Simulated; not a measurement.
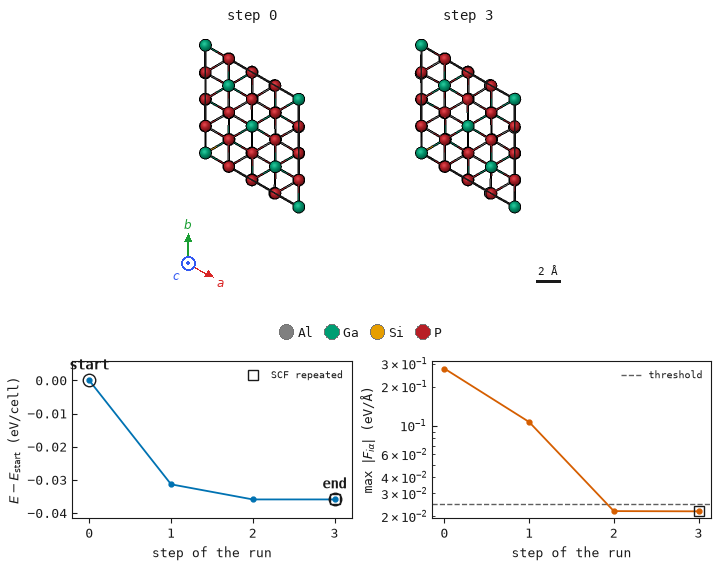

First and last geometry of a relaxation of a defect cell of composition Al8Ga8SiP15 (cell charge +1), with the history of the run. The picture is a ball-and-stick view of the cell of the calculation, seen along the c axis.

Case: Si on a P site (g), charge +1, atoms relaxed at the host's cell.

The calculation used DFT PBE, scalar-relativistic, plane waves, PAW. (plane-wave cutoff 420 eV; k-point mesh 2 × 2 × 2; occupations gaussian; smearing width 0.01 eV; mesh shifted by (0.5, 0.5, 0.5); no spin polarisation; atoms relaxed in a fixed cell; force threshold 0.025 eV/Å; at most 45 steps)

Q: What do the curves and the structures tell?

A: It converged. The largest moves, 0.044 Å, are those of Al atoms. Largest moves by element: Al 0.044 Å, Ga 0.042 Å, P 0.016 Å, Si 0.015 Å. The cell doesn't change. Near-neighbour distances that change, for instance: Al–Si 2.448 → 2.500 Å, Ga–Si 2.399 → 2.432 Å, Al–P 2.381 → 2.396 Å, Al–P 2.377 → 2.366 Å. Bond angles that change, for instance: Si–Al–P 108.0° → 105.9°. Over 2 accepted moves (3 points after the start) the energy falls by 35.9 meV per cell of the calculation. Largest force component: 0.28 eV/Å at the start, 0.022 eV/Å at the end. 1 step only repeated the SCF at the same geometry.

Limits of the set-up: the cell is charged, on a uniform background, and energies carry no finite-size correction.

Cost: a run of the PBE relaxation behind this (32 atoms in its input) needed 48 s of wall time on 4 threads of Arm Neoverse V2, with a peak memory of 1.5 GiB. Launch command: `dft run input.yaml --threads 4 --pin off --max-ram 6144MiB --backend cpu --events-out ev --progress --plain --runs-dir out`. The machine was shared with other jobs. The program was a development build.
